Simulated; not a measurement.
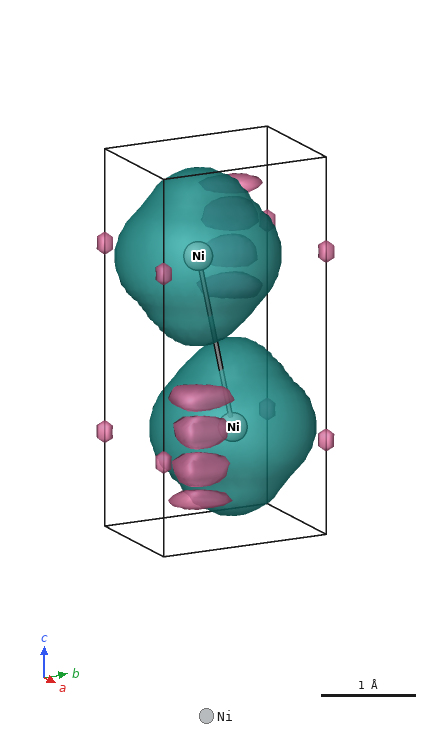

Figure 1: Ni. Isosurfaces of the spin density at +0.02 (teal) and −0.02 e/Å³ (pink), seen slightly off an axis. Sticks mark near contacts.

Space group P6₃/mmc; spin-polarised.

Level of theory: DFT r2SCAN, scalar-relativistic, plane waves, PAW.

In a PAW calculation such maps are meaningful between the atoms, not at the nuclei.

> Where is the spin, and how is it ordered?

The largest spin moments sit on Ni: +0.8 μB (×2) in one cell of 2 atoms: parallel main moments (a ferromagnetic arrangement) in this solution. The cell of the calculation (2 atoms) carries 1.5 μB of net spin moment.

Run time: the r2SCAN cell relaxation behind this (2 atoms in its input) needed 3.7 min (wall time) on one thread of Arm Neoverse V1, with a peak memory of 0.55 GiB. The host was shared, so the time is rough. The program was a development build.
